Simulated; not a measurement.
Cell and atoms:

```xyz
8
Lattice="4.4173 0.0000 0.0000 0.0000 4.4173 0.0000 0.0000 0.0000 4.4173" Properties=species:S:1:pos:R:3 pbc="T T T"
Ta    0.0000    0.0000    2.2086
N     0.0000    0.0000    0.0000
Ta    0.0000    2.2086    0.0000
N     0.0000    2.2086    2.2086
Ta    2.2086    0.0000    0.0000
N     2.2086    0.0000    2.2086
Ta    2.2086    2.2086    2.2086
N     2.2086    2.2086    0.0000
```

Give a crystallographic description of this input.

Answer. The stoichiometry is TaN. Space group: Fm-3m (No. 225). Lattice: face-centred cubic. The arrangement is known as rock salt (NaCl type). In the cell are 4 Ta, 4 N, which makes 4 formula units.

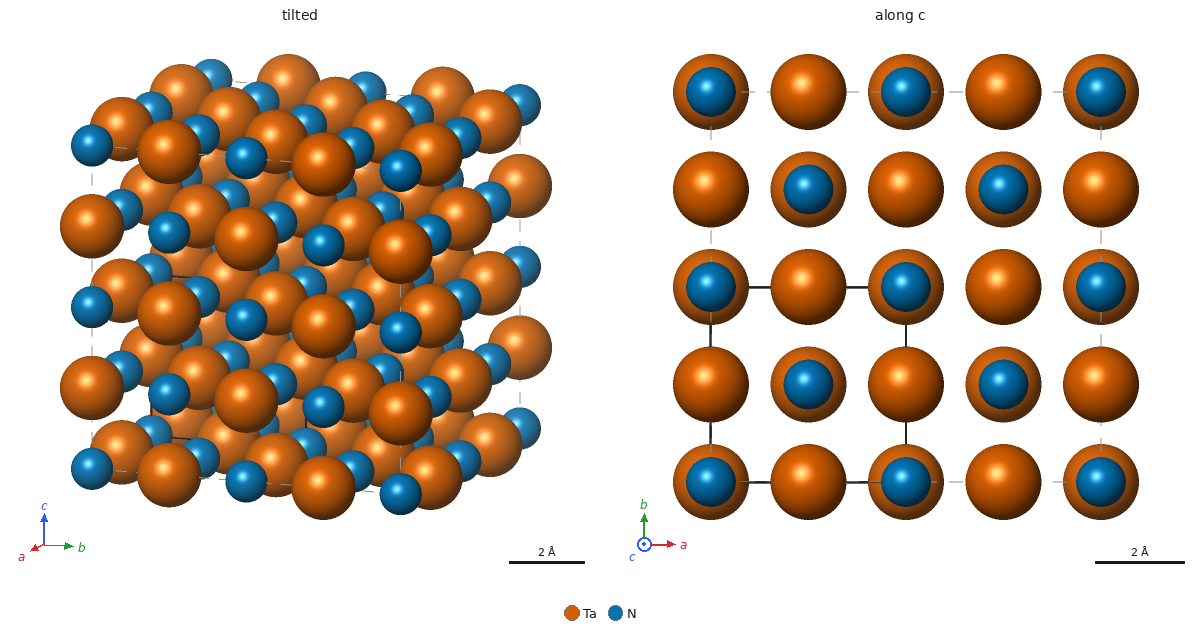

Shown here is a spheres-only view of the crystal, taken slightly off an axis and along the c axis. One conventional unit cell is drawn solid; the view covers 2×2×2 cells. Colours: tantalum orange, nitrogen blue.

The starting point was a structure as deposited in the Crystallography Open Database. Earlier steps of the study, as a rule a relaxation of our own, may have changed the cell and positions, so they can lie some per cent off the listed ones. A calculation with the program used it as input.

A run of the PBE single point behind this (16 atoms in its input) needed 10 s on 4 threads of Arm Neoverse V1, with a peak memory of 0.84 GiB. Launch command: `dft run input.yaml --threads 4 --pin off --max-ram 10240MiB --backend cpu --events-out ev --progress --plain --runs-dir out`. The host was shared with other jobs. The program was a development build.
